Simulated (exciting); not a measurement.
# Tc: 7 runs along one coordinate

System: Tc (Fm-3m, 1 atom in the cell).
Method: Kohn-Sham DFT of a periodic cell, PBE, all-electron LAPW+lo, shipped species files, no spin polarisation (exciting sodium).

The 7 runs differ only in the geometry, by an even scaling of the cell at fixed fractional positions. The structure derives from an entry of the Crystallography Open Database.

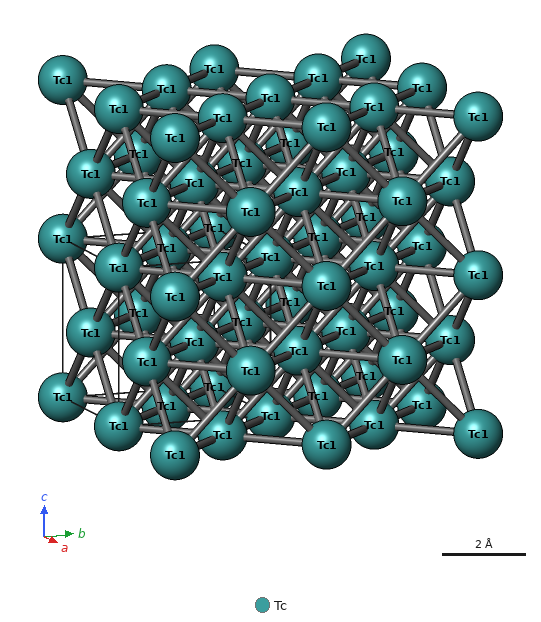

Figure 1. The structure of run 4 (ball-and-stick view of the cell 4 times as large as that of the calculation, set on its symmetry axes, repeated 2 × 2 × 2, seen slightly off an axis; atoms are numbered from 1 in the order of the input).

**Input of run 4**
```
<input>
  <title>Tc</title>
  <structure speciespath="./" tshift="false">
    <crystal scale="1">
      <basevect>0.000000000000 3.684965943020 3.684965943020</basevect>
      <basevect>3.684965943020 0.000000000000 3.684965943020</basevect>
      <basevect>3.684965943020 3.684965943020 0.000000000000</basevect>
    </crystal>
    <species speciesfile="Tc.xml" rmt="2.29">
      <atom coord="0.000000000000 0.000000000000 0.000000000000"/>
    </species>
  </structure>
  <groundstate do="fromscratch" ngridk="12 12 12" rgkmax="8" gmaxvr="14" lmaxapw="10" lmaxmat="10" lmaxvr="8" xctype="GGA_PBE" stype="Fermi Dirac" swidth="0.00183747" nempty="12" ValenceRelativity="iora*" epsengy="1e-06" epspot="1e-06" maxscl="80" tforce="true" outputlevel="normal"/>
</input>
```

Command:
```bash
OMP_NUM_THREADS=1 exciting_smp
```

Lattice vectors (Å) and fractional positions of run 4:
```
   0.000000    1.950000    1.950000
   1.950000    0.000000    1.950000
   1.950000    1.950000    0.000000
Tc  0.000000  0.000000  0.000000
```

Run 2 has the same physical settings and fractional positions; its lattice vectors (Å) are:
```
   0.000000    1.923645    1.923645
   1.923645    0.000000    1.923645
   1.923645    1.923645    0.000000
```

**Results, with one run withheld**

| run | volume per atom (Å³) | free energy per atom, from the lowest run given (meV) |
| --- | --- | --- |
| 1 | 13.940 | 22.99 |
| 2 | 14.237 | ? |
| 3 | 14.533 | 0.00 |
| 4 | 14.830 | 7.74 |
| 5 | 15.126 | 24.83 |
| 6 | 15.423 | 50.89 |
| 7 | 15.720 | 83.47 |

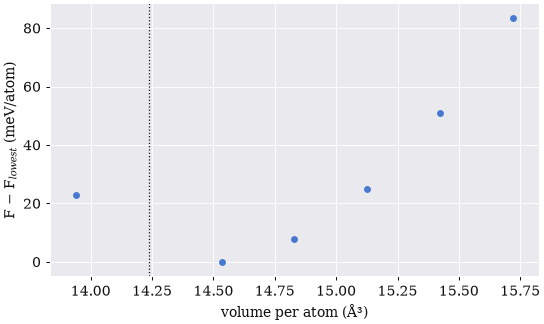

Figure 2. Free energy per atom of the runs given; the dotted line marks run 2.

Fit the runs given and predict run 2.

A cubic polynomial in V^(−2/3) (the Birch–Murnaghan form), fitted to the 6 runs given, misses them by at most 0.17 meV per atom. With x = V^(−2/3) − 0.16508 Å⁻², it reads F = 11.346 − 7027.4 x + 1.0417e+06 x² + 1.1935e+07 x³ (meV per atom). At run 2 it gives 4.45 meV per atom, and the run itself gives 5.21. The fit has its minimum at 14.486 Å³ per atom, where V d²F/dV² gives 322 GPa: the bulk modulus at this level, since symmetry fixes the shape and the positions.

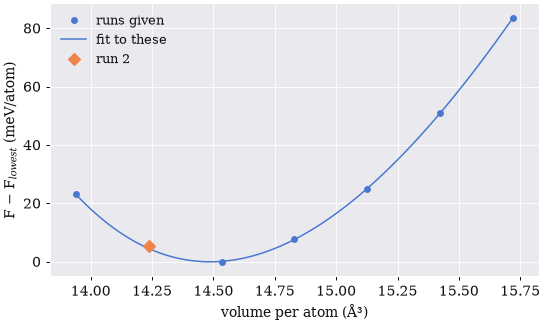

Figure 3. The fit and the withheld run.

**Some lines of the output (run 2)**
```
[...]
 DOS at Fermi energy (states/Ha/cell)       :        31.85859988
 Absolute change in total energy   (target) :  0.559290E-05  ( 0.100000E-05)
 Total energy                               :     -4286.66417247
 Fermi energy                               :         0.50819241
 DOS at Fermi energy (states/Ha/cell)       :        31.85859746
 Absolute change in total energy   (target) :  0.176798E-05  ( 0.100000E-05)
 Total energy                               :     -4286.66417260
 DOS at Fermi energy (states/Ha/cell)       :        31.85859747
 Absolute change in total energy   (target) :  0.136229E-06  ( 0.100000E-05)
 Total energy                               :     -4286.66417272
 DOS at Fermi energy (states/Ha/cell)       :        31.85859796
 Absolute change in total energy   (target) :  0.119546E-06  ( 0.100000E-05)
 Total energy                               :     -4286.66417284
 DOS at Fermi energy (states/Ha/cell)       :        31.85859841
```

Wall times: PBE equation of state (6 runs), 24 to 35 s each; PBE single point, 46 s. They ran on one thread of AMD EPYC 7R43 (Zen 3). The times give a sense of scale, and aren't a controlled comparison. The hosts were shared with other jobs, which can slow a run.
